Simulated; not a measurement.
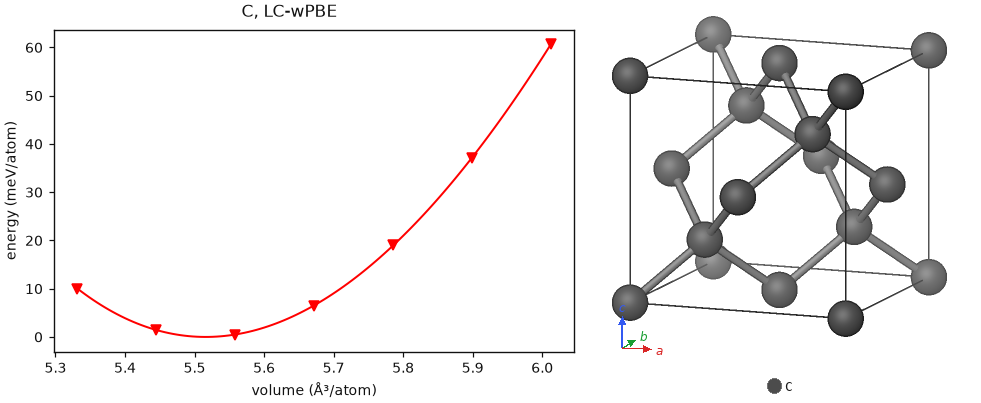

The picture above shows the energy against volume for C, space group Fd-3m (No. 227). The conventional cell is drawn beside the plot.

Structure:
```cif
data_structure
_symmetry_space_group_name_H-M 'P 1'
_symmetry_Int_Tables_number 1
_cell_length_a 2.5221
_cell_length_b 2.5221
_cell_length_c 2.5221
_cell_angle_alpha 60.000
_cell_angle_beta 60.000
_cell_angle_gamma 60.000
_cell_volume 11.34
loop_
_atom_site_label
_atom_site_type_symbol
_atom_site_fract_x
_atom_site_fract_y
_atom_site_fract_z
_atom_site_occupancy
C1 C 0.75000 0.75000 0.75000 1
C2 C 0.50000 0.50000 0.50000 1
```

How it was computed, with an electronic-structure code: plane-wave DFT, no spin polarisation; energies at scaled volumes of the given cell, shape and fractions fixed, counted from the fit's minimum, third-order Birch-Murnaghan fit. Level: LC-wPBE.

- k mesh: 7×7×7
- occupations: Fermi–Dirac
- smearing width: 0.05 eV
- potentials: built-in PAW
- wave cutoff: 420 eV
- density cutoff: 1680 eV

This calculation gives: equilibrium volume 5.52 Å³/atom and bulk modulus 495 GPa.

Now the level changes from LC-wPBE to HSE03. What happens?

The equilibrium volume rises from 5.52 to 5.58 Å³/atom (+1.1 %) and the bulk modulus falls from 495 to 470 GPa (−5.1 %).

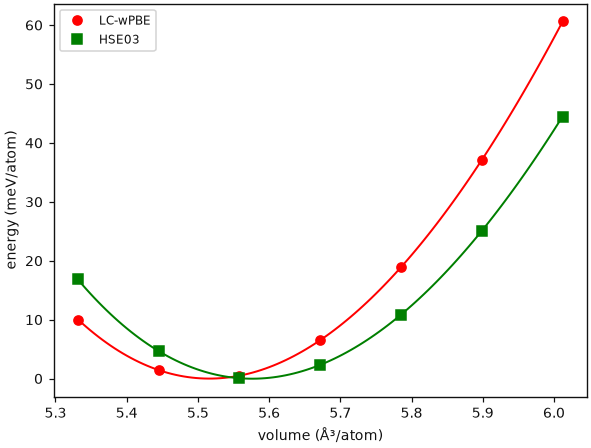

The two results together.

For both, limits of the calculation: coarse k mesh.

V0 and the bulk modulus come from third-order Birch–Murnaghan fits.

Wall times with 2 atoms in the input: HSE03 single point (7 runs), 3.6 to 3.9 s each; LC-wPBE single point (7 runs), 4.1 to 4.5 s each; HSE03 equation of state, 26 s; LC-wPBE equation of state, 30 s. They ran on 2 threads of AMD EPYC 7B13 (Zen 3) or Intel Xeon at 2.6 GHz (Ice Lake). This isn't a like-for-like benchmark. The hosts were shared with other jobs. The program was a development build.
